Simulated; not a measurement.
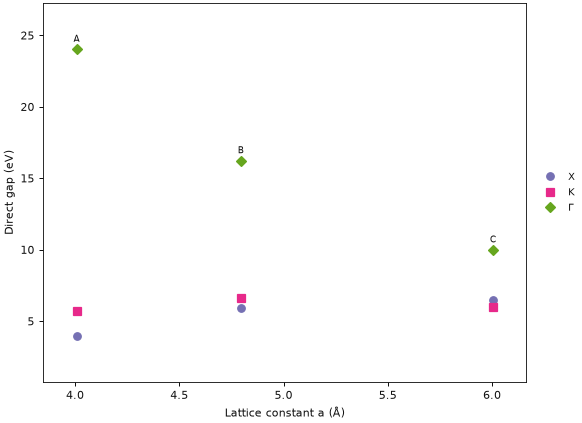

Direct gap at each named k point, for three rocksalt crystals against the lattice constant, each in a cell relaxed with r2SCAN. All by the program with HSE06, without spin-orbit coupling, no moments; potentials: built-in PAW set.

Which letter is which compound? They are NaH, RbH and LiH.

Answer. A is LiH; B is NaH; C is RbH.

How does the value at Γ change from Li to Rb?

Answer. LiH 24.02, NaH 16.22 and RbH 9.97 eV: it falls at each step to the heavier element.

```csv
compound,a (Å),k mesh,X (eV),K (eV),Γ (eV),smallest gap found (eV)
LiH,4.007,8×8×8,3.97,5.73,24.02,3.97
NaH,4.795,6×6×6,5.90,6.58,16.22,4.85
RbH,6.004,6×6×6,6.46,5.97,9.97,3.91
```

The k mesh is thin for exact exchange. The PAW data sets were made with another functional. In NaH and RbH the smallest gap is indirect or lies off these points.

Time and hardware: 3 timed runs behind this (HSE06 single point; inputs of 2 atoms) took 11 to 44 s of wall time each, on 2 threads of AMD EPYC 7R13 (Zen 3), where recorded, plus one NVIDIA H100 GPU for one of the runs. Some hosts were shared, and the program was a development build.
